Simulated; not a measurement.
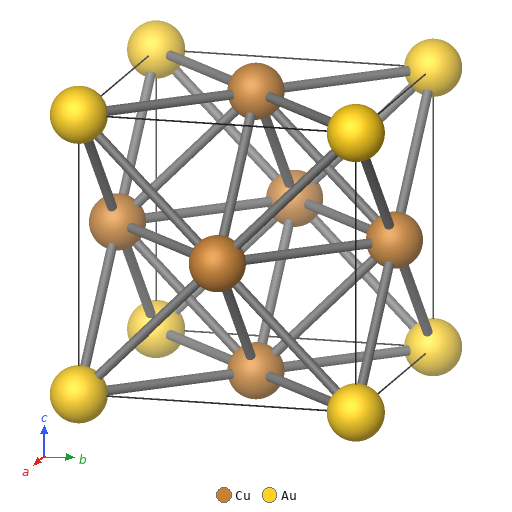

System: Cu₃Au, space group Pm-3m (No. 221). The picture shows the conventional cell.

Structure:
```yaml
crystal:
  lattice:
    - [3.74000, 0.00000, 0.00000]
    - [0.00000, 3.74000, 0.00000]
    - [0.00000, 0.00000, 3.74000]
  atoms:
    - { symbol: Cu, position: [0.00000, 0.50000, 0.50000] }
    - { symbol: Cu, position: [0.50000, 0.00000, 0.50000] }
    - { symbol: Cu, position: [0.50000, 0.50000, 0.00000] }
    - { symbol: Au, position: [0.00000, 0.00000, 0.00000] }
```

How it was computed, with an electronic-structure code: volume and cell lengths of one structure relaxed by several density functionals; plane waves with PAW datasets, Γ-centred k mesh. All runs: no spin polarisation.

```csv
setting,value
occupations,Gaussian
smearing width,0.1 eV
```

The space group named is that of the starting cell.

Describe the result: the volume by functional. The cases: PBEsol; PBE; PBE+D3(BJ).

PBEsol gives 12.795 Å³/atom, PBE+D3(BJ) 12.857 Å³/atom and PBE 13.506 Å³/atom.

| functional | volume (Å³/atom) |
| --- | --- |
| PBEsol | 12.795 |
| PBE | 13.506 |
| PBE+D3(BJ) | 12.857 |

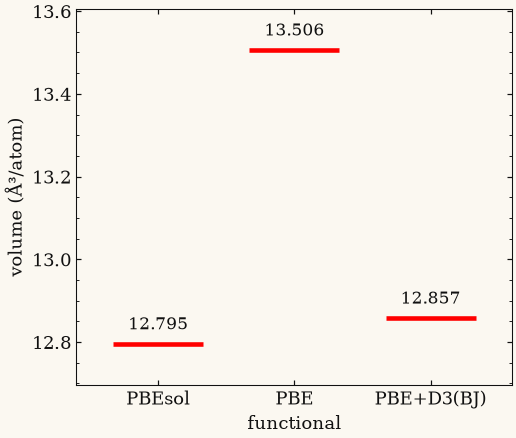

Wall time of the runs with 4 atoms in the input, where recorded: PBE cell relaxation, 50 s; PBEsol cell relaxation, 61 s; PBE+D3(BJ) cell relaxation, 61 s. They ran on one thread of Arm Neoverse V1. The times give a sense of scale, and aren't a controlled comparison. The hosts were shared, so the times are rough. The program was a development build.
